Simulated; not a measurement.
## VS$_{2}$: a failed or faulty run and its cure

System: VS$_{2}$ (3 atoms in the cell).
Method of run 1: DFT PBEsol, scalar-relativistic, plane waves, PAW.

The structure derives from a Materials Project entry. Text and figures count atoms from 1; the logs count them from 0 in places.

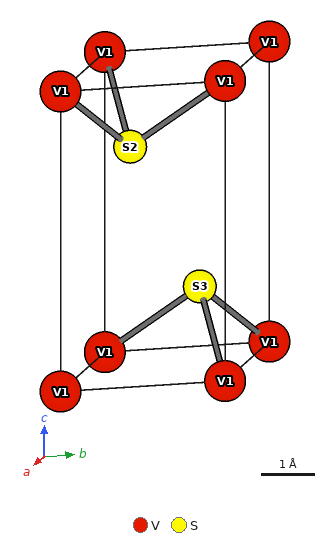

Fig. 1: The structure as given in the input (ball-and-stick view of the cell of the calculation, seen slightly off an axis; atoms are numbered from 1 in the order of the input).

### Input file, run 1
```yaml
crystal:
  lattice:
    - [3.2696652275, 0.0, 0.0]
    - [-1.6348326138, 2.8316131489, 0.0]
    - [0.0, 0.0, 5.93307177]
  atoms:
    - { symbol: V, position: [0.0, 0.0, 0.0], spin: -2.0 }
    - { symbol: S, position: [0.6666666667, 0.3333333333, 0.76062333] }
    - { symbol: S, position: [0.3333333333, 0.6666666667, 0.23937667] }
basis:
  ecutwfc: 420
kpoints:
  mp_grid: { grid: [6, 6, 4] }
hamiltonian:
  xc: pbesol
scf:
  occupations: { method: gaussian, width: 0.1 }
  lower_state_search: "off"
  n_extra_bands: 0
  max_iter: 91
output:
  forces: true
  stress: true
  eigenvalues: true
  populations: true
magnetization:
  spin_polarized: true
```

Command:
```bash
dft run input.yaml --threads 1 --pin off --max-ram 1331MiB --backend cpu --events-out ev --progress --plain --runs-dir out
```

Hardware: 1 CPU thread, shared host.

### Output (run 1)
```
Error: inconsistent input (scf.n_extra_bands): n_bands = 13 cannot host the net starting moment |Σ_I m_I| = 2.0000 μB: with N_el = 25 the majority spin channel must hold (N_el + |M|)/2 = 13.5000 electrons at no more than one per band — at least 14 bands (13 bands cap the reachable moment at 2·n_bands − N_el = 1.0000 μB); raise scf.n_extra_bands until at least 14 bands are solved (omitted, it auto-derives to 18)
```

What went wrong, and how is the input to be mended?

Answer. The program refused the input: “inconsistent input (scf.n_extra_bands): n_bands = 13 cannot host the net starting moment |Σ_I m_I| = 2.0000 μB: with N_el = 25 the majority spin channel must hold (N_el + |M|)/2 = 13.5000 electrons at no more than one per band — at least 14 bands (13 bands cap the reachable moment at 2·n_bands − N_el = 1.0000 μB) …”

A run of the same system that converges differs from this input as follows (lines with − go, lines with + come):
```diff
-  n_extra_bands: 0
```

### Output, shortened to warnings, some set-up lines, iterations and results (run 2)
```
Basis set: ecut = 420 eV, 1087 PW (Γ), exchange–correlation on 48×48×80 points (8 copies of the dense FFT grid, shifted against one another)
Symmetry: 12 space group operations
k-points: 24 of 144
Initial density: superposition of atomic densities (chi_scale 0.1, normalization cell, long waves kept (reshape's long-wave potential 0.05 eV rms))
[...]
SCF iter   1: F=—  HF=-4658.321736 eV  |F-HF|=—  |Δ(HF+E_count)|=         —  Δρ=4.53e-2 (↑4.53e-2 ↓3.57e-2)  dr2=4.07e0  dr2_m=5.91e-1  M=-1.102 μB ∫|m|=1.521 μB  β_m=0.30  …
SCF iter   2: F=—  HF=-4658.420715 eV  |F-HF|=—  |Δ(HF+E_count)|=   9.90e-2  Δρ=8.16e-2 (↑1.98e-2 ↓8.16e-2)  dr2=6.25e0  dr2_m=8.31e-1  M=-0.865 μB ∫|m|=1.106 μB  β_m=0.30  …
SCF iter   3: F=—  HF=-4657.804726 eV  |F-HF|=—  |Δ(HF+E_count)|=   6.16e-1  Δρ=2.70e-2 (↑2.28e-2 ↓2.70e-2)  dr2=4.17e-1  dr2_m=2.55e-1  M=-0.898 μB ∫|m|=1.247 μB  β_m=0.30  …
SCF iter   4: F=—  HF=-4657.734973 eV  |F-HF|=—  |Δ(HF+E_count)|=   6.98e-2  Δρ=2.09e-2 (↑2.09e-2 ↓1.44e-2)  dr2=4.81e-2  dr2_m=1.47e-1  M=-0.843 μB ∫|m|=1.201 μB  β_m=0.30  …
SCF iter   5: F=—  HF=-4657.759677 eV  |F-HF|=—  |Δ(HF+E_count)|=   2.47e-2  Δρ=1.99e-2 (↑1.12e-2 ↓1.99e-2)  dr2=9.62e-2  dr2_m=1.16e-1  M=-0.795 μB ∫|m|=1.122 μB  β_m=0.30  …
[... 8 lines ...]
SCF iter  14: F=—  HF=-4657.793641 eV  |F-HF|=—  |Δ(HF+E_count)|=   1.09e-5  Δρ=2.54e-5 (↑1.99e-5 ↓2.54e-5)  dr2=9.04e-7  dr2_m=1.65e-7  M=-0.587 μB ∫|m|=0.737 μB  β_m=0.96  …
SCF iter  15: F=-4657.793641 eV  HF=-4657.793641 eV  |F-HF|=3.37e-8  |Δ(HF+E_count)|=   1.72e-7  Δρ=1.45e-5 (↑7.76e-6 ↓1.45e-5)  dr2=7.20e-8  dr2_m=5.90e-8  M=-0.586 μB …
SCF iter  16: F=-4657.793641 eV  HF=-4657.793641 eV  |F-HF|=5.81e-9  |Δ(HF+E_count)|=   5.87e-8  Δρ=2.42e-6 (↑1.45e-6 ↓2.42e-6)  dr2=1.01e-8  dr2_m=9.58e-10  M=-0.587 μB …
SCF iter  17: F=-4657.793641 eV  HF=-4657.793641 eV  |F-HF|=5.82e-10  |Δ(HF+E_count)|=   1.82e-9  Δρ=7.66e-7 (↑5.93e-7 ↓7.66e-7)  dr2=1.22e-9  dr2_m=1.07e-10  M=-0.587 μB …
SCF 1 converged in 17 iterations: F = -4657.793641 eV  dr2 = 1.22e-9
SCF converged after 17 iterations
Magnetization: -0.5866 μB (12.2067 up, 12.7933 down)
Absolute magnetization: 0.7364 μB (∫|ρ↑−ρ↓|, with the PAW one-centre terms)
Spin contamination: 0.0174 ħ² per cell (⟨S²⟩ above its minimum at these occupations)
Per-site moments (μB) at R_I (Å): [(-0.5323003167370682, 0.9744651339021521), (0.025142167071928973, 0.9744651339021521), (0.025142167071929067, 0.9744651339021525)]
Free energy (F): -4657.793641 eV
Harris-Foulkes:  -4657.793641 eV  (|F-HF|=5.82e-10)
Internal energy: -4657.786091 eV  (E = F + TS)
E sigma→0 (E₀):  -4657.789866 eV
Entropy (-TS):   -0.007550 eV (-2.517 meV/atom)
Fermi energy:    8.194684 eV
--- Per-component energies (eV) ---
  E_band       = -246.538298
  E_kinetic    = 547.019990
  E_local      = -2092.238672  (includes V_loc(G=0)·N_el)
  E_nonlocal   = 11.904567
  E_hartree    = 915.432689
  E_xc         = -321.039356
  E_vxc        = -338.687266  (∫ρ·V_xc dr)
  E_paw        = -2253.561937  (= ΣΔE_a)
  E_vpaw       = -205.401168  (= ΣTr[D̂ρ^β])
  E_aug_tail   = 0.000263  (compensation charges beyond the density's cutoff)
  E_ewald      = -1465.577212
  E_core_change = 0.273578  (= ΣΔE_core)
  E_smearing   = -0.007550  (= −TS)
  E_closure    = 0.000000  (closes the sum)
  Σ components = -4657.793641   (vs F -4657.793641, Δ=0.00e0)
--- Forces (eV/Å), atoms counted from 1 ---
  atom   1  V     -0.00000000    -0.00000000     0.00000000
  atom   2  S     -0.00000000     0.00000000     0.01292332
  atom   3  S      0.00000000    -0.00000000    -0.01292332
  max |Σ_I F_I| component: 3.47e-18 eV/Å
--- Stress (GPa, compression-positive) ---
       -7.601995      -0.000000      -0.000000
        0.000000      -7.601995       0.000000
       -0.000000       0.000000      -1.163786
  P = ⅓ Tr σ = -5.4559 GPa (-54.559 kbar)
--- Löwdin populations: 3 sites ---
  site symbol       q [e]    m [muB]
     0      V     12.3312    -0.6600
     1      S      6.2340     0.0413
     2      S      6.2340     0.0413
  spilling = 0.008028 (of n_electrons = 25.000000)
```

### The two runs side by side

| quantity | run 1 | run 2 |
| --- | --- | --- |
| outcome | refused | converged |
| free energy per atom (eV) | – | −1552.5979 |
| gap on the mesh (eV) | – | 0.00 |
| net moment of the cell (μB) | – | −0.59 |
| absolute moment of the cell (μB) | – | 0.74 |
| pressure (GPa) | – | −5.46 |
| volume per atom (Å³) | – | 18.31 |
| largest force (eV/Å) | – | 0.013 |
| SCF iterations | – | 17 |
| irreducible k-points | – | 24 |
| plane waves at Γ | – | 1087 |
